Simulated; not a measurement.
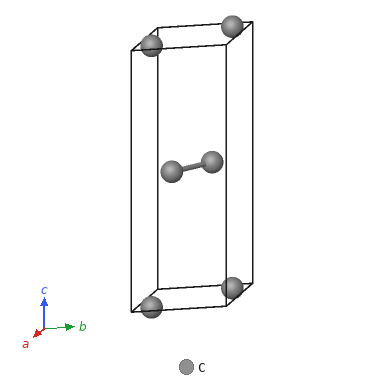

System: C, space group Fmmm (No. 69). The picture shows the cell.

Starting cell:
```yaml
crystal:
  lattice:
    - [1.22278, 2.11665, 0.00000]
    - [1.22278, -2.11665, 0.00000]
    - [0.00000, 0.00000, -6.71950]
  atoms:
    - { symbol: C, position: [0.16671, 0.83329, 0.00000] }
    - { symbol: C, position: [0.66671, 0.33329, 0.50000] }
    - { symbol: C, position: [0.83329, 0.16671, 0.00000] }
    - { symbol: C, position: [0.33329, 0.66671, 0.50000] }
```

Displacement pattern for amplitude 1 (x, y, z for each atom, in the order of the cell):
```
atom     x     y      z
  C1  0.00  0.00  -1.00
  C2  0.00  0.00   1.00
  C3  0.00  0.00  -1.00
  C4  0.00  0.00   1.00
```

Computed with an electronic-structure code: a normal mode of the cell frozen into a crystal at growing amplitude, by plane-wave density functional theory with PAW datasets, free energies less that of the undisturbed cell; scalar-relativistic. Level: LDA, no spin polarisation.

wave cutoff 420 eV; k mesh 16×16×6; occupations Gaussian; smearing width 0.03 eV; k shift (0, 0, 0) (mesh steps); start relaxed.

The points at mode amplitude −0.15, −0.05, 0.1 and 0.2 follow from computed ones by symmetry.

Predict the energy change against mode amplitude. The mode amplitude takes the values −0.200, −0.150, −0.100, −0.050, 0.000, 0.025, 0.050, 0.075, 0.100, 0.125, 0.150, 0.175, 0.200 Å.

The energy rises on both sides of the starting structure, which is therefore the lowest of these points. The energy change is 54.1 meV/cell at mode amplitude −0.200 Å and 54.1 meV/cell at 0.200 Å; the lowest computed point is at mode amplitude 0.000 Å (0.0 meV/cell). The harmonic force constant k (E = k x²/2 near the start) is 2.23 eV/Å². The phonon wavenumber is 112 cm⁻¹.

| mode amplitude, largest move (Å) | energy change (meV/cell) |
| --- | --- |
| −0.200 | 54.1 |
| −0.150 | 28.1 |
| −0.100 | 11.7 |
| −0.050 | 2.8 |
| 0.000 | 0.0 |
| 0.025 | 0.7 |
| 0.050 | 2.8 |
| 0.075 | 6.4 |
| 0.100 | 11.7 |
| 0.125 | 18.9 |
| 0.150 | 28.1 |
| 0.175 | 39.7 |
| 0.200 | 54.1 |

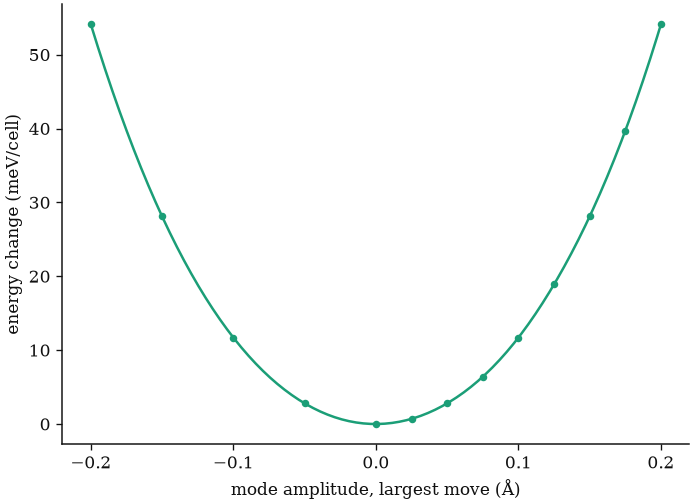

Limits of the calculation: narrow smearing for a metal.

Time and hardware: 9 of the runs behind this (LDA single point; inputs of 4 atoms) needed 4.2 to 6.8 s of wall time each (median 5 s), on 2 threads of Intel Xeon at 2.7 GHz. Launch command: `dft run input.yaml --threads 2 --pin off --max-ram 5120MiB --backend cpu --events-out ev --progress --plain --runs-dir out`. The hosts were shared with other jobs. The program was a development build.
